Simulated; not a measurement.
## Nudged elastic band, with input and output: LiC32 (part 3 of 3)

Continued. System: LiC32 (defect cell, 33 atoms in the cell). Method: DFT PBE+D3(BJ), scalar-relativistic, plane waves, PAW, no spin polarisation; cutoff 420 eV, 2×2×2 k-mesh, Gaussian smearing of 0.02 eV. The structure derives from a Materials Project entry. It belongs to a series of runs on one base structure; here: climbing-image band for the jump of Li by 1.44 A.

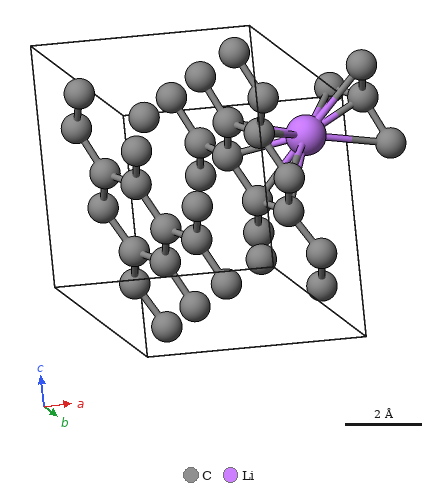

The input geometry (ball-and-stick view of the cell of the calculation, seen at an oblique angle; bonded neighbours outside the cell are drawn too). An atom can appear more than once, as a periodic image.

### The last band as extended XYZ (Å, eV, eV/Å)
```
33
Lattice="5.6710 0.0000 -3.4027 -2.8677 -4.9298 -3.3595 -2.8677 4.9298 -3.3595" Properties=species:S:1:pos:R:3:forces:R:3 image=0 energy=-8239.15009
C     0.6877    2.4636   -3.3732   -0.0099   0.0149  -0.0010
C    -0.0482   -1.2422   -6.6319   -0.0256  -0.0207  -0.0017
C     2.1012   -0.0008   -6.6432   -0.0163  -0.0024   0.0015
C     0.6892   -0.0014   -3.3784   -0.0423  -0.0138  -0.0004
C    -1.4424    1.2338   -3.3626    0.0126   0.0227  -0.0002
C     2.8248    1.2296   -3.3837    0.0014  -0.0025   0.0002
C     2.0922   -2.4647   -6.7584    0.0013   0.0343   0.0015
C     0.6884   -2.4643   -3.3754    0.0050  -0.0007  -0.0005
C    -1.4433   -1.2336   -3.3644   -0.0111   0.0131   0.0003
C     2.8248   -1.2297   -3.3840    0.0020   0.0345   0.0004
C     4.9541   -0.0007   -3.5144   -0.0284   0.0136   0.0007
C    -2.1778    0.0005   -6.7374   -0.0051   0.0240   0.0006
C    -1.4440   -3.6951   -3.4836   -0.0237  -0.0200  -0.0017
C    -0.0477    1.2399   -6.6326   -0.0248   0.0136   0.0006
C     2.0910    2.4637   -6.7577   -0.0197  -0.0219   0.0012
C    -1.4436    3.6929   -3.4824   -0.0030   0.0141  -0.0008
C    -0.7542   -2.4647   -6.6982    0.0176   0.0248   0.0029
C     1.3864   -1.2391   -6.6450    0.0218  -0.0160  -0.0002
C    -2.1536    0.0003   -3.3190    0.0127  -0.0291  -0.0015
C     2.1126    0.0009   -3.3899    0.0293  -0.0156  -0.0005
C    -0.0203    1.2322   -3.3793   -0.0025  -0.0159  -0.0003
C     1.3764   -3.6967   -6.7980   -0.0015  -0.0306  -0.0016
C    -2.1544   -2.4605   -3.4075   -0.0005  -0.0022   0.0005
C    -0.7552    2.4671   -6.7001   -0.0088  -0.0347   0.0013
C    -0.0192   -1.2286   -3.3810    0.0194   0.0247   0.0004
C     1.3774    3.6985   -6.7974   -0.0018   0.0017  -0.0002
C    -5.0236    0.0022   -6.9151    0.0407   0.0116   0.0021
C    -0.7625    0.0015   -6.6346    0.0094  -0.0001   0.0010
C    -2.8864    1.2364   -6.7782    0.0172  -0.0073   0.0003
C     1.3866    1.2423   -6.6444    0.0244   0.0192  -0.0016
C    -2.1542    2.4632   -3.4057    0.0120  -0.0091   0.0003
C    -2.8869   -1.2353   -6.7770   -0.0041  -0.0247  -0.0011
Li    0.6646    0.0036   -8.3070    0.0023   0.0007  -0.0023
33
Lattice="5.6710 0.0000 -3.4027 -2.8677 -4.9298 -3.3595 -2.8677 4.9298 -3.3595" Properties=species:S:1:pos:R:3:forces:R:3 image=1 energy=-8239.13192
C     0.6882    2.4672   -3.3974    0.0208   0.0015   0.0062
C    -0.0488   -1.2410   -6.6501   -0.0117   0.0085   0.0086
C     2.0987    0.0002   -6.5955   -0.0136   0.0117  -0.0494
C     0.6837    0.0002   -3.3795   -0.0023   0.0124  -0.0010
C    -1.4427    1.2330   -3.3461   -0.0184  -0.0125  -0.0075
C     2.8228    1.2282   -3.3817   -0.0021  -0.0147  -0.0012
C     2.0923   -2.4646   -6.7380   -0.0081   0.0075  -0.0057
C     0.6885   -2.4667   -3.3974    0.0054   0.0063   0.0059
C    -1.4430   -1.2322   -3.3461    0.0010   0.0077  -0.0086
C     2.8228   -1.2279   -3.3817   -0.0040   0.0281  -0.0018
C     4.9506    0.0004   -3.5075   -0.0244  -0.0061   0.0061
C    -2.1767    0.0003   -6.7827   -0.0226   0.0009   0.0152
C    -1.4483   -3.6925   -3.4953   -0.0060   0.0028   0.0095
C    -0.0488    1.2415   -6.6502   -0.0156  -0.0029   0.0088
C     2.0919    2.4651   -6.7379    0.0196   0.0048  -0.0067
C    -1.4480    3.6928   -3.4953   -0.0223   0.0287   0.0079
C    -0.7534   -2.4633   -6.7151   -0.0010  -0.0030   0.0049
C     1.3903   -1.2402   -6.6201    0.0126   0.0014  -0.0110
C    -2.1471    0.0002   -3.2825    0.0129   0.0074  -0.0221
C     2.1176    0.0002   -3.3887    0.0289  -0.0006  -0.0018
C    -0.0193    1.2289   -3.3833    0.0332  -0.0197   0.0001
C     1.3782   -3.6975   -6.7886    0.0056  -0.0134  -0.0006
C    -2.1543   -2.4645   -3.3935    0.0198  -0.0169  -0.0037
C    -0.7534    2.4640   -6.7151   -0.0032  -0.0069   0.0055
C    -0.0191   -1.2280   -3.3833    0.0198  -0.0054  -0.0004
C     1.3780    3.6980   -6.7885    0.0187   0.0174  -0.0017
C    -5.0242    0.0006   -6.9195    0.0510  -0.0202   0.0149
C    -0.7574    0.0004   -6.6761    0.0233  -0.0057   0.0162
C    -2.8821    1.2381   -6.8110    0.0182  -0.0133   0.0125
C     1.3901    1.2411   -6.6200    0.0243  -0.0245  -0.0106
C    -2.1539    2.4653   -3.3934   -0.0091   0.0011  -0.0026
C    -2.8823   -1.2377   -6.8110    0.0267   0.0175   0.0127
Li    0.8817    0.0004   -8.3178   -0.1773   0.0000   0.0013
33
Lattice="5.6710 0.0000 -3.4027 -2.8677 -4.9298 -3.3595 -2.8677 4.9298 -3.3595" Properties=species:S:1:pos:R:3:forces:R:3 image=2 energy=-8239.06498
C     0.6884    2.4677   -3.4035    0.0172  -0.0112  -0.0017
C    -0.0481   -1.2396   -6.6578    0.0106  -0.0032  -0.0021
C     2.0995    0.0001   -6.5656   -0.0002   0.0037  -0.0204
C     0.6831    0.0002   -3.3762    0.0215  -0.0026  -0.0030
C    -1.4426    1.2326   -3.3358    0.0071  -0.0004  -0.0053
C     2.8215    1.2283   -3.3812    0.0134  -0.0033  -0.0023
C     2.0914   -2.4653   -6.7315    0.0037  -0.0100  -0.0024
C     0.6885   -2.4674   -3.4034    0.0107   0.0081  -0.0020
C    -1.4428   -1.2322   -3.3358    0.0153  -0.0047  -0.0059
C     2.8215   -1.2281   -3.3811    0.0126   0.0041  -0.0025
C     4.9478    0.0002   -3.5112    0.0107  -0.0050   0.0010
C    -2.1748    0.0001   -6.7983    0.0017  -0.0009  -0.0032
C    -1.4506   -3.6915   -3.5059    0.0128  -0.0069   0.0065
C    -0.0482    1.2400   -6.6578    0.0109  -0.0037  -0.0016
C     2.0912    2.4656   -6.7315    0.0130   0.0089  -0.0025
C    -1.4505    3.6918   -3.5059    0.0058   0.0083   0.0063
C    -0.7530   -2.4627   -6.7198    0.0083   0.0018  -0.0024
C     1.3898   -1.2397   -6.6095   -0.0031   0.0056  -0.0027
C    -2.1449    0.0001   -3.2595    0.0028   0.0052  -0.0134
C     2.1178    0.0001   -3.3870    0.0003   0.0030  -0.0014
C    -0.0194    1.2285   -3.3814    0.0100   0.0053  -0.0021
C     1.3771   -3.6973   -6.7885    0.0029  -0.0004  -0.0004
C    -2.1553   -2.4653   -3.3898    0.0142  -0.0043  -0.0013
C    -0.7529    2.4629   -6.7197    0.0028   0.0019  -0.0027
C    -0.0194   -1.2281   -3.3813    0.0086  -0.0068  -0.0023
C     1.3770    3.6976   -6.7885    0.0106   0.0051  -0.0010
C    -5.0286    0.0002   -6.9265    0.0205  -0.0035   0.0060
C    -0.7560    0.0002   -6.6893    0.0094   0.0000  -0.0070
C    -2.8815    1.2388   -6.8245    0.0075  -0.0111  -0.0027
C     1.3896    1.2399   -6.6095    0.0037  -0.0062  -0.0027
C    -2.1551    2.4657   -3.3898    0.0045   0.0048  -0.0012
C    -2.8815   -1.2386   -6.8245    0.0086   0.0186  -0.0029
Li    1.1256    0.0003   -8.3674   -0.2783  -0.0002   0.0814
33
Lattice="5.6710 0.0000 -3.4027 -2.8677 -4.9298 -3.3595 -2.8677 4.9298 -3.3595" Properties=species:S:1:pos:R:3:forces:R:3 image=3 energy=-8239.01987
C     0.6884    2.4677   -3.4026    0.0024  -0.0037   0.0004
C    -0.0492   -1.2388   -6.6567    0.0033   0.0037   0.0010
C     2.0990   -0.0001   -6.5531   -0.0092   0.0041  -0.0031
C     0.6843    0.0000   -3.3753    0.0059  -0.0025  -0.0008
C    -1.4417    1.2326   -3.3323   -0.0005  -0.0029   0.0004
C     2.8217    1.2285   -3.3816    0.0057   0.0019  -0.0005
C     2.0910   -2.4648   -6.7314   -0.0065  -0.0020  -0.0004
C     0.6885   -2.4677   -3.4026   -0.0037   0.0007   0.0001
C    -1.4418   -1.2326   -3.3323    0.0078  -0.0019  -0.0003
C     2.8217   -1.2286   -3.3815    0.0045  -0.0002  -0.0007
C     4.9469    0.0001   -3.5124    0.0009  -0.0053   0.0002
C    -2.1746    0.0000   -6.7971   -0.0085  -0.0002   0.0002
C    -1.4527   -3.6909   -3.5123    0.0090  -0.0053   0.0003
C    -0.0492    1.2389   -6.6567    0.0028  -0.0106   0.0014
C     2.0909    2.4648   -6.7314    0.0034   0.0015  -0.0005
C    -1.4526    3.6909   -3.5123    0.0017   0.0072   0.0003
C    -0.7530   -2.4622   -6.7191    0.0037  -0.0007  -0.0001
C     1.3882   -1.2390   -6.6093   -0.0090   0.0053  -0.0003
C    -2.1437   -0.0001   -3.2498   -0.0009   0.0053  -0.0002
C     2.1189    0.0000   -3.3868   -0.0059   0.0025   0.0008
C    -0.0185    1.2286   -3.3806   -0.0045   0.0002   0.0007
C     1.3773   -3.6973   -6.7893   -0.0078   0.0019   0.0003
C    -2.1555   -2.4650   -3.3902    0.0065   0.0021   0.0004
C    -0.7529    2.4622   -6.7190   -0.0024   0.0037  -0.0004
C    -0.0185   -1.2285   -3.3806   -0.0057  -0.0019   0.0005
C     1.3772    3.6972   -6.7893    0.0005   0.0029  -0.0004
C    -5.0313    0.0001   -6.9280    0.0092  -0.0041   0.0031
C    -0.7577    0.0000   -6.6841    0.0085   0.0002  -0.0002
C    -2.8831    1.2388   -6.8244   -0.0033  -0.0037  -0.0010
C     1.3881    1.2390   -6.6093   -0.0017  -0.0072  -0.0003
C    -2.1554    2.4650   -3.3902   -0.0035  -0.0015   0.0005
C    -2.8830   -1.2389   -6.8244   -0.0028   0.0107  -0.0014
Li    1.3693    0.0000   -8.4419    0.0000   0.0000   0.0000
33
Lattice="5.6710 0.0000 -3.4027 -2.8677 -4.9298 -3.3595 -2.8677 4.9298 -3.3595" Properties=species:S:1:pos:R:3:forces:R:3 image=4 energy=-8239.06498
C     0.6884    2.4669   -3.4019   -0.0028  -0.0019   0.0027
C    -0.0508   -1.2388   -6.6566   -0.0075   0.0111   0.0027
C     2.0964   -0.0002   -6.5546   -0.0205   0.0035  -0.0060
C     0.6854   -0.0001   -3.3752   -0.0003  -0.0030   0.0014
C    -1.4415    1.2323   -3.3332   -0.0106  -0.0051   0.0010
C     2.8226    1.2281   -3.3808   -0.0086   0.0068   0.0023
C     2.0907   -2.4645   -6.7318   -0.0142   0.0043   0.0013
C     0.6885   -2.4672   -3.4019   -0.0083  -0.0018   0.0024
C    -1.4416   -1.2325   -3.3331   -0.0029   0.0004   0.0004
C     2.8226   -1.2285   -3.3808   -0.0100  -0.0053   0.0021
C     4.9481   -0.0001   -3.5026   -0.0028  -0.0052   0.0134
C    -2.1763   -0.0002   -6.7918   -0.0094   0.0000   0.0070
C    -1.4543   -3.6902   -3.5121    0.0031  -0.0056   0.0027
C    -0.0508    1.2386   -6.6566   -0.0087  -0.0186   0.0029
C     2.0906    2.4642   -6.7319   -0.0045  -0.0048   0.0012
C    -1.4542    3.6899   -3.5122   -0.0037   0.0062   0.0027
C    -0.7530   -2.4625   -6.7182   -0.0107  -0.0081   0.0020
C     1.3861   -1.2384   -6.6158   -0.0128   0.0069  -0.0065
C    -2.1446   -0.0002   -3.2510   -0.0107   0.0050  -0.0010
C     2.1201   -0.0002   -3.3859   -0.0215   0.0026   0.0030
C    -0.0183    1.2281   -3.3810   -0.0126  -0.0041   0.0025
C     1.3782   -3.6977   -6.7858   -0.0153   0.0047   0.0059
C    -2.1559   -2.4646   -3.3901   -0.0037   0.0100   0.0024
C    -0.7529    2.4621   -6.7182   -0.0172   0.0112   0.0017
C    -0.0183   -1.2283   -3.3810   -0.0134   0.0033   0.0023
C     1.3781    3.6973   -6.7858   -0.0071   0.0005   0.0053
C    -5.0318   -0.0001   -6.9155    0.0002  -0.0037   0.0204
C    -0.7575   -0.0001   -6.6829   -0.0017   0.0009   0.0032
C    -2.8841    1.2396   -6.8233   -0.0106   0.0032   0.0021
C     1.3860    1.2380   -6.6158   -0.0058  -0.0083  -0.0063
C    -2.1558    2.4643   -3.3902   -0.0130  -0.0089   0.0025
C    -2.8841   -1.2400   -6.8233   -0.0109   0.0037   0.0016
Li    1.6131   -0.0003   -8.5163    0.2783   0.0002  -0.0814
33
Lattice="5.6710 0.0000 -3.4027 -2.8677 -4.9298 -3.3595 -2.8677 4.9298 -3.3595" Properties=species:S:1:pos:R:3:forces:R:3 image=5 energy=-8239.13192
C     0.6889    2.4659   -3.4065    0.0032   0.0069  -0.0055
C    -0.0501   -1.2381   -6.6701   -0.0182   0.0133  -0.0125
C     2.0919   -0.0006   -6.5616   -0.0509   0.0202  -0.0149
C     0.6856   -0.0002   -3.3734   -0.0289   0.0006   0.0018
C    -1.4425    1.2318   -3.3331   -0.0187  -0.0175   0.0017
C     2.8224    1.2280   -3.3789   -0.0198   0.0054   0.0004
C     2.0898   -2.4654   -6.7282   -0.0198   0.0169   0.0037
C     0.6889   -2.4665   -3.4065    0.0010   0.0030  -0.0049
C    -1.4427   -1.2324   -3.3331   -0.0056   0.0134   0.0006
C     2.8225   -1.2289   -3.3788   -0.0332   0.0197  -0.0001
C     4.9503   -0.0002   -3.4797   -0.0129  -0.0074   0.0221
C    -2.1749   -0.0004   -6.8050   -0.0233   0.0057  -0.0162
C    -1.4548   -3.6896   -3.5016   -0.0126  -0.0014   0.0110
C    -0.0500    1.2377   -6.6701   -0.0267  -0.0175  -0.0127
C     2.0894    2.4646   -6.7282    0.0091  -0.0011   0.0026
C    -1.4546    3.6887   -3.5016   -0.0243   0.0246   0.0106
C    -0.7530   -2.4632   -6.7243   -0.0054  -0.0063  -0.0059
C     1.3838   -1.2373   -6.6263    0.0060  -0.0028  -0.0095
C    -2.1473   -0.0004   -3.2547    0.0243   0.0061  -0.0061
C     2.1196   -0.0002   -3.3827    0.0023  -0.0124   0.0010
C    -0.0196    1.2279   -3.3805    0.0040  -0.0281   0.0018
C     1.3785   -3.6977   -6.7756   -0.0010  -0.0077   0.0086
C    -2.1569   -2.4653   -3.3837    0.0081  -0.0075   0.0057
C    -0.7527    2.4627   -6.7243   -0.0207  -0.0015  -0.0062
C    -0.0196   -1.2282   -3.3805    0.0021   0.0147   0.0012
C     1.3781    3.6969   -6.7756    0.0184   0.0125   0.0075
C    -5.0309   -0.0002   -6.8856    0.0137  -0.0117   0.0494
C    -0.7556   -0.0003   -6.6984    0.0226  -0.0009  -0.0152
C    -2.8835    1.2410   -6.8310    0.0117  -0.0086  -0.0086
C     1.3835    1.2370   -6.6264    0.0223  -0.0287  -0.0079
C    -2.1564    2.4648   -3.3837   -0.0196  -0.0048   0.0067
C    -2.8834   -1.2415   -6.8310    0.0156   0.0029  -0.0088
Li    1.8570   -0.0004   -8.5660    0.1773   0.0000  -0.0013
33
Lattice="5.6710 0.0000 -3.4027 -2.8677 -4.9298 -3.3595 -2.8677 4.9298 -3.3595" Properties=species:S:1:pos:R:3:forces:R:3 image=6 energy=-8239.15009
C     0.6907    2.4628   -3.4216    0.0088   0.0347  -0.0013
C    -0.0459   -1.2364   -6.7030   -0.0172   0.0073  -0.0003
C     2.0913   -0.0022   -6.5660   -0.0407  -0.0116  -0.0021
C     0.6906   -0.0009   -3.3722   -0.0293   0.0156   0.0005
C    -1.4420    1.2314   -3.3243    0.0018  -0.0017   0.0002
C     2.8224    1.2286   -3.3812   -0.0194  -0.0247  -0.0004
C     2.0899   -2.4694   -6.7142    0.0005   0.0022  -0.0005
C     0.6896   -2.4652   -3.4235   -0.0176  -0.0248  -0.0029
C    -1.4410   -1.2331   -3.3237    0.0015   0.0306   0.0016
C     2.8235   -1.2322   -3.3828    0.0025   0.0159   0.0003
C     4.9568   -0.0003   -3.4432   -0.0127   0.0291   0.0015
C    -2.1697   -0.0015   -6.8465   -0.0094   0.0001  -0.0010
C    -1.4510   -3.6907   -3.4766   -0.0218   0.0159   0.0002
C    -0.0454    1.2353   -6.7041    0.0041   0.0247   0.0011
C     2.0896    2.4666   -6.7159   -0.0120   0.0091  -0.0003
C    -1.4511    3.6875   -3.4773   -0.0244  -0.0192   0.0016
C    -0.7529   -2.4655   -6.7462   -0.0050   0.0007   0.0005
C     1.3795   -1.2348   -6.6380    0.0237   0.0200   0.0017
C    -2.1509    0.0007   -3.2477    0.0283  -0.0136  -0.0007
C     2.1140    0.0014   -3.3838    0.0423   0.0138   0.0004
C    -0.0216    1.2297   -3.3782   -0.0020  -0.0345  -0.0004
C     1.3787   -3.6963   -6.7572    0.0111  -0.0131  -0.0003
C    -2.1568   -2.4651   -3.3633   -0.0013  -0.0343  -0.0015
C    -0.7522    2.4662   -6.7484    0.0099  -0.0149   0.0010
C    -0.0216   -1.2296   -3.3785   -0.0014   0.0025  -0.0002
C     1.3779    3.6960   -6.7591   -0.0126  -0.0227   0.0002
C    -5.0335    0.0008   -6.8379    0.0163   0.0024  -0.0015
C    -0.7544   -0.0005   -6.7437    0.0051  -0.0240  -0.0006
C    -2.8841    1.2422   -6.8492    0.0256   0.0207   0.0017
C     1.3791    1.2369   -6.6392    0.0030  -0.0141   0.0008
C    -2.1556    2.4661   -3.3639    0.0197   0.0219  -0.0012
C    -2.8845   -1.2399   -6.8485    0.0248  -0.0136  -0.0006
Li    2.0741   -0.0036   -8.5768   -0.0023  -0.0007   0.0023
```

### Key numbers

- outcome: converged
- highest image above the start: 0.130 eV
- highest image above the end: 0.130 eV
- electrons treated: 131
- hardware: 4 threads of Arm Neoverse V1, 24 GiB of memory available, shared host
- wall time: 2.3 min (CPU time 6.3 min)
- peak memory: 1.4 GiB

### Remarks

The order of the saddle point was not checked.
